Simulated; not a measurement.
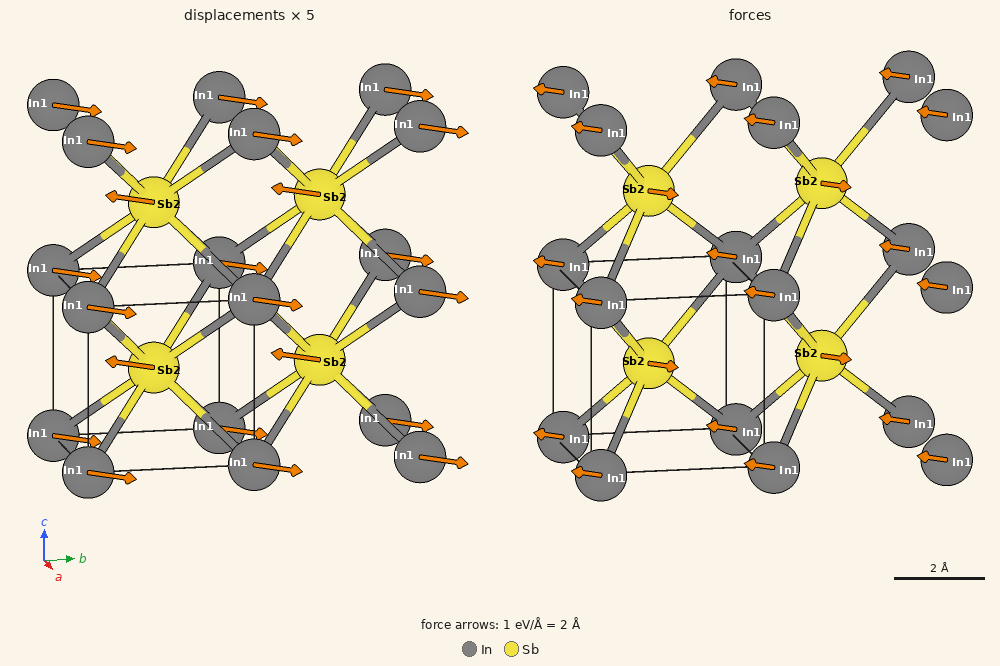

Left: a symmetric starting cell of InSb, with orange arrows for the displacements applied to it (without the part that the change of the cell carries along). Right: the displaced structure with the computed forces. Besides, the cell is strained by +5.0 % along [1 1 0], +4.3 % along c, +3.0 % along [1 −1 0] (volume +12.7 %). Style: ball-and-stick. Shown: the cell of the calculation, repeated 1 × 2 × 2 with one cell outlined, slightly off an axis.

Level of theory: DFT PBE, scalar-relativistic, plane waves, PAW. Set-up: plane-wave cutoff 420 eV; k-point mesh 10 × 10 × 10; occupations gaussian; smearing width 0.1 eV; no spin polarisation.

> How do the forces relate to the distortion?

Atoms are displaced by 0.26 Å relative to the cell: In1 0.26 Å along [1 1 0], Sb2 0.26 Å along [−1 −1 0]. No relaxation follows. The starting cell wasn't computed here and needn't be at equilibrium, so the pressure needn't be due to the change alone. The pressure is −2.3 GPa (not all of it need come from the change, since the unchanged cell can be under pressure at this level too). The principal stresses (compression positive) are −4.1 GPa along [1 −1 0] and −1.4 GPa across it. The largest forces, 0.41 eV/Å, act on In1 and Sb2; on In1 it points along [−1 −1 0]. The forces point straight back along the displacements (cosine −1.00). Near-neighbour distances before and after: In–Sb 3.298 → 3.039 to 3.895 Å. The space group (tolerance 0.01 Å) goes from Pm-3m (No. 221) to Amm2 (No. 38).

Time and hardware: the PBE single point behind this (2 atoms in its input) took 46 s (wall time) on one thread (processor not recorded). Command: `dft run input.yaml --threads 1 --pin off --max-ram 1331MiB --backend cpu --events-out ev --progress --plain --runs-dir out`. The program was a development build.
